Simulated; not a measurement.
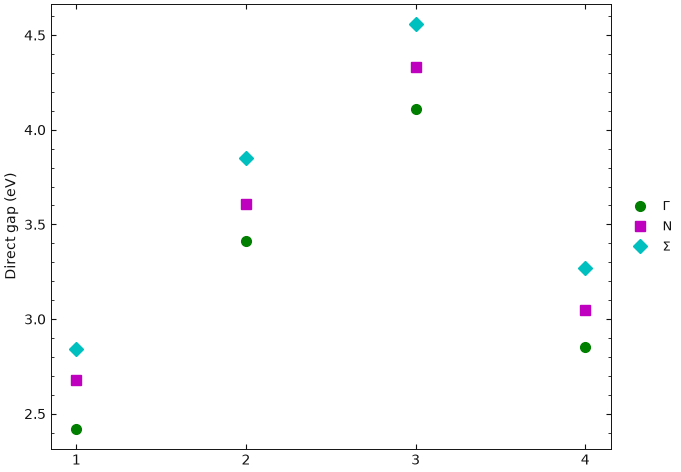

Direct gap at each named k point, by several methods on one cell of Li₄NH, space group I4_1/a, 12 atoms in the primitive cell, relaxed with r2SCAN; a = 4.832 Å, c = 9.832 Å (tetragonal axes). All runs are without spin-orbit coupling and carry no moments. In reduced coordinates of the cell that was run, N is (0, 0.5, 0) and Σ is (−0.31, 0.31, 0.31). The smallest gap is indirect or lies off these points.

Which column is which method? They are PBE, r2SCAN, HSE06 and PBE0.

1 is PBE; 2 is HSE06; 3 is PBE0; 4 is r2SCAN.

```csv
method,program,Γ (eV),N (eV),Σ (eV)
PBE,unnamed code,2.42,2.68,2.84
r2SCAN,unnamed code,2.85,3.05,3.27
HSE06,unnamed code,3.41,3.61,3.85
PBE0,unnamed code,4.11,4.33,4.56
```

Does PBE0 open these direct gaps by one amount over PBE?

The shifts are +1.69 eV at Γ, +1.65 eV at N and +1.72 eV at Σ, and at points that aren't plotted +1.86 eV (X), +1.84 eV (P), +1.84 eV (Z) and +1.81 eV (Y): over the named points that both runs hold, a spread of 0.20 eV on a mean of 1.78 eV, so one shift describes them only roughly.

Settings. PBE: built-in PAW set, 8×8×8 k mesh, 420 eV cutoff, Fermi-Dirac smearing of 0.02 eV. r2SCAN: built-in PAW set, 8×8×8 k mesh, 500 eV cutoff, fixed occupations. HSE06: built-in PAW set, 4×4×4 k mesh, 420 eV cutoff, fixed occupations. PBE0: built-in PAW set, 4×4×4 k mesh, 420 eV cutoff, fixed occupations.

These are four of the 7 methods that were run on this cell. r2SCAN, HSE06 and PBE0: the PAW data sets were made with another functional. LDA, GGA and most meta-GGA functionals understate gaps. HSE06 and PBE0: the k mesh is coarse, so the values aren't converged, least of all with exact exchange. Over all k points computed the smallest gap is 2.05 eV in PBE, 2.47 eV in r2SCAN, 3.01 eV in HSE06 and 3.71 eV in PBE0, from the valence top at a point off the named ones to the conduction bottom at Γ. In reduced coordinates of the cell that was run, X is (0, 0, 0.5), P is (0.25, 0.25, 0.25), Z is (0.5, 0.5, −0.5) and Y is (−0.121, 0.121, 0.5).

Wall-clock times with 12 atoms in the input: r2SCAN single point, 8.6 s; PBE band structure, 9.2 s; HSE06 single point, 96 s; PBE0 single point, 2.5 min. They ran on 4 threads of Intel Xeon Platinum 8259CL (Skylake/Cascade Lake). Launch command: `dft run input.yaml --threads 4 --pin off --max-ram 7372MiB --backend cpu --events-out ev --progress --plain --runs-dir out`. The times give a sense of scale, and aren't a controlled comparison. The hosts were shared with other jobs. The program was a development build.
